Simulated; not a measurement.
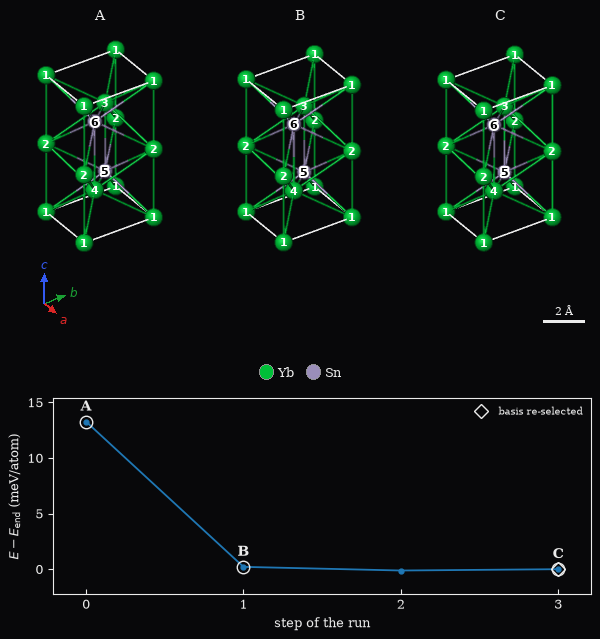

Frames of a relaxation of crystalline Yb₂Sn (set up in P6_3/mmc), marked on the history of the run. The picture is a ball-and-stick view of the cell of the calculation, seen slightly off an axis.

These are results of an electronic-structure code, DFT r2SCAN, scalar-relativistic, plane waves, PAW, not measurements. Set-up: plane-wave cutoff 500 eV; k-point mesh 9 × 9 × 6; occupations gaussian; smearing width 0.05 eV; no spin polarisation; cell and atoms relaxed; force threshold 0.005 eV/Å; at most 80 steps.

### What happens along the run?

After 2 accepted moves (3 points after the start) the energy has fallen by 13.3 meV per atom. All forces vanish by symmetry, so only the cell relaxes. Pressure: −2.19 GPa at the start and 0.00 GPa at the end. The SCF was repeated once at an unchanged geometry on a basis and grid sized afresh for the cell, which shifted the energy by 0.1 meV per atom at most. No atom moves by more than 0.005 Å relative to the cell. The drawn cell changes as follows: a = b 5.389 → 5.324 Å (−1.2 %), c 7.086 → 6.845 Å (−3.4 %); the volume changes by −5.7 %. Near-neighbour distances that change, for instance: Yb1–Yb2 3.543 → 3.423 Å, Yb3–Sn5 3.543 → 3.423 Å, Yb1–Sn5 3.580 → 3.518 Å, Yb1–Yb3 3.580 → 3.518 Å. The space group stays P6_3/mmc (No. 194). Energy changes below include the shifts from bases selected anew. From step 0 to 1: volume −6.0 %, energy −13.1 meV per atom. From step 1 to 3: volume +0.3 %, energy −0.2 meV per atom.

```
step  E − E(0), meV/atom  pressure, GPa  volume, Å³/atom                      note
   0                0.00          -2.19           29.703                          
   1              -13.06           0.21           27.921                          
   2              -13.39           0.00           28.003                          
   3              -13.27           0.00           28.003  same geometry, new basis
```

Limits of the set-up: 4f states are treated without a Hubbard U.

Run time: the r2SCAN cell relaxation behind this (6 atoms in its input) took 16 s of wall time on 8 threads of AMD EPYC 9R45 (Zen 5), with a peak memory of 1.7 GiB. Command: `dft run input.yaml --threads 8 --pin off --max-ram 14336MiB --backend cpu --events-out ev --progress --plain --runs-dir out`. The host was shared, and the program was a development build.
